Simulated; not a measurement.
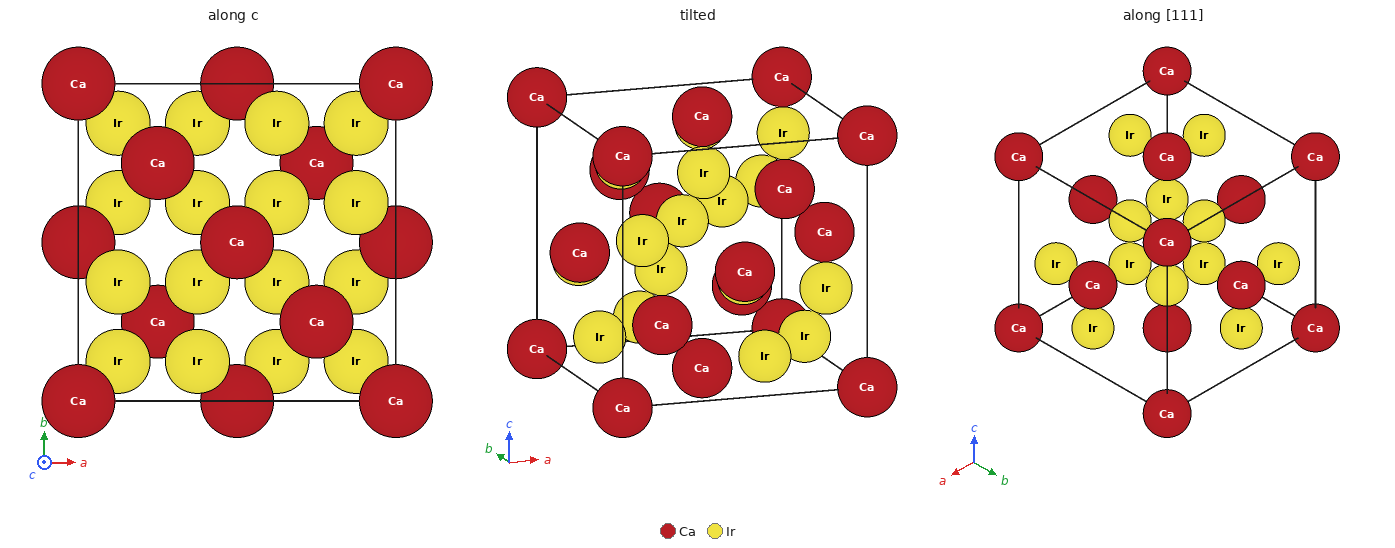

The image is a spheres-only drawing of a crystal, viewed along the c axis, slightly off an axis and along [111]. Thin lines show the conventional unit cell, with boundary atoms drawn in all their periodic places. Cell: a = 7.542 Å, b = 7.542 Å, c = 7.542 Å, α = 90.00°, β = 90.00°, γ = 90.00°.

The formula is CaIr2. Its lattice is face-centred cubic, its space group Fd-3m (No. 227). This arrangement goes by the name cubic Laves phase (C15, MgCu₂ type). Content of the cell: 8 Ca, 16 Ir (Z = 8). Around each Ca lie twelve Ir and four Ca (about 3.1 Å to Ir, 3.3 Å to Ca). The coordination shell of Ir holds six Ca and six Ir (about 3.1 Å to Ca, 2.7 Å to Ir).

Provenance: a structure listed in the Materials Project. Earlier steps of the study may have refined or changed the cell and positions. The program was used for an electronic-structure calculation on it.

The PBE single point behind this (6 atoms in its input) took 2.2 s on one thread of Intel Xeon Platinum 8488C (Sapphire Rapids), with a peak memory of 0.42 GiB. The host was shared, so the time is rough. The program was a development build.
